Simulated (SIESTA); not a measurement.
# Energy of CdSe along an even scaling of the cell

System: CdSe (2 atoms in the cell).
Method: Kohn-Sham DFT of a periodic cell, PBE, PseudoDojo 0.4 standard NC, numerical atomic orbitals, no spin polarisation (SIESTA 5.4.2).

The 7 runs differ only in the geometry, by an even scaling of the cell at fixed fractional positions. The structure derives from a Materials Project entry.

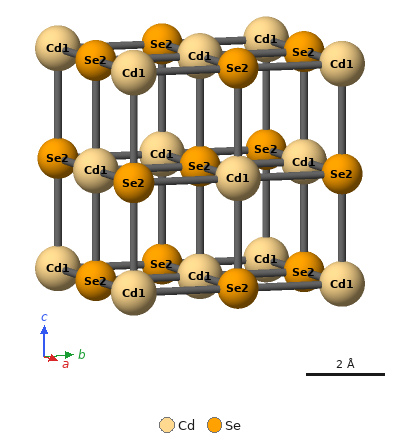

Figure 1. The structure of run 4 (ball-and-stick view of the cell 4 times as large as that of the calculation, set on its symmetry axes, seen slightly off an axis; atoms are numbered from 1 in the order of the input).

**Input of run 4**
```
SystemName                      CdSe
SystemLabel                     CdSe
NumberOfSpecies                 2
NumberOfAtoms                   2
%block ChemicalSpeciesLabel
  1  48 Cd
  2  34 Se
%endblock ChemicalSpeciesLabel

LatticeConstant                 1.0 Ang
%block LatticeVectors
     0.0000000000     2.8739580000     2.8739580000
     2.8739580000     0.0000000000     2.8739580000
     2.8739580000     2.8739580000     0.0000000000
%endblock LatticeVectors
AtomicCoordinatesFormat         Ang
%block AtomicCoordinatesAndAtomicSpecies
     0.0000000000     0.0000000000     0.0000000000  1
     2.8739580000     2.8739580000     2.8739580000  2
%endblock AtomicCoordinatesAndAtomicSpecies

%block kgrid.MonkhorstPack
    8   0   0  0.0
    0   8   0  0.0
    0   0   8  0.0
%endblock kgrid.MonkhorstPack
XC.Functional                   GGA
XC.Authors                      PBE
PAO.BasisSize                   DZP
PAO.EnergyShift                 0.002 Ry
Mesh.Cutoff                     800 Ry
OccupationFunction              FD
ElectronicTemperature           0.05 eV
MaxSCFIterations                120
SCF.MustConverge                false
SCF.Mixer.Method                Pulay
SCF.Mixer.Weight                0.25
SCF.Mixer.History               8
SCF.DM.Tolerance                5.0e-05
SCF.H.Tolerance                 1.0e-03 eV
WriteForces                     true
Charge.Mulliken                 end
```

Command:
```bash
siesta < CdSe.fdf > CdSe.out 2>&1
```

Lattice vectors (Å) and fractional positions of run 4:
```
   0.000000    2.873958    2.873958
   2.873958    0.000000    2.873958
   2.873958    2.873958    0.000000
Cd  0.000000  0.000000  0.000000
Se  0.500000  0.500000  0.500000
```

Run 3 differs from it as follows:
```diff
-     0.0000000000     2.8739580000     2.8739580000
-     2.8739580000     0.0000000000     2.8739580000
-     2.8739580000     2.8739580000     0.0000000000
+     0.0000000000     2.8546691101     2.8546691101
+     2.8546691101     0.0000000000     2.8546691101
+     2.8546691101     2.8546691101     0.0000000000
-     2.8739580000     2.8739580000     2.8739580000  2
+     2.8546691101     2.8546691101     2.8546691101  2
```

**Results, with one run withheld**

```tsv
run	volume per atom (Å³)	free energy per atom, from the lowest run given (meV)	pressure (GPa)
1	22.314	24.48	5.26
2	22.788	11.60	3.53
3	23.263	?	?
4	23.738	0.00	0.50
5	24.213	0.19	−0.64
6	24.687	3.83	−1.77
7	25.162	10.59	−2.73
```

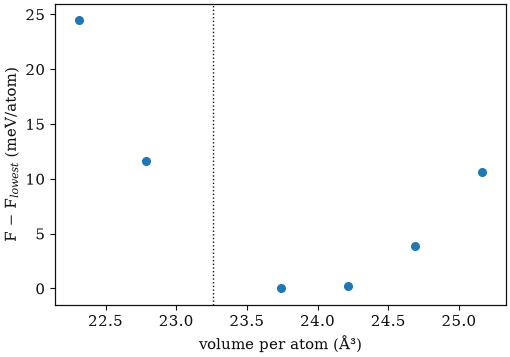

Figure 2. Free energy per atom of the runs given; the dotted line marks run 3.

Fit the runs given and predict run 3.

A cubic polynomial in V^(−2/3) (the Birch–Murnaghan form), fitted to the 6 runs given, misses them by at most 0.03 meV per atom. With x = V^(−2/3) − 0.12092 Å⁻², it reads F = −0.16254 + 795.57 x + 7.294e+05 x² + 2.577e+06 x³ (meV per atom). At run 3 it gives 3.62 meV per atom, and the run itself gives 3.59. The slope of the fit gives a pressure −dF/dV of 1.94 GPa there, and the run prints 1.94 GPa. The fit has its minimum at 23.945 Å³ per atom, where V d²F/dV² gives 62.5 GPa: the bulk modulus at this level, since symmetry fixes the shape and the positions.

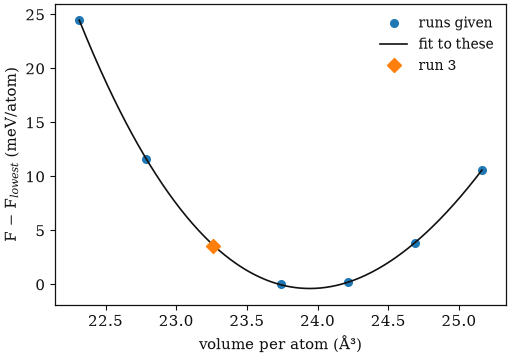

Figure 3. The fit and the withheld run.

**Some lines of the output (run 3)**
```
[...]
outcell: Cell volume (Ang**3)        :     46.5262
stepf: Fermi-Dirac step function
siesta: Etot    =     -8068.953624
siesta: FreeEng =     -8068.953630
        iscf     Eharris(eV)        E_KS(eV)     FreeEng(eV)     dDmax    Ef(eV) dHmax(eV)
siesta: E_KS(eV) =            -8070.2912
siesta: E_KS - E_eggbox =     -8070.2912
siesta: Etot    =     -8070.291205
siesta: FreeEng =     -8070.293442
siesta:         Fermi =      -4.463100
siesta: Cell volume =         46.526172 Ang**3
    Orbital volume contribution        =           1.790459 eV
```

Notes: With a small basis of atomic orbitals these values can differ much from converged plane-wave results.

Timing: 7 timed runs behind this (PBE single point; inputs of 2 atoms) took 26 to 32 s of wall time each (median 30 s), on one thread of Arm Neoverse V1. The hosts were shared with other jobs, which can slow a run.
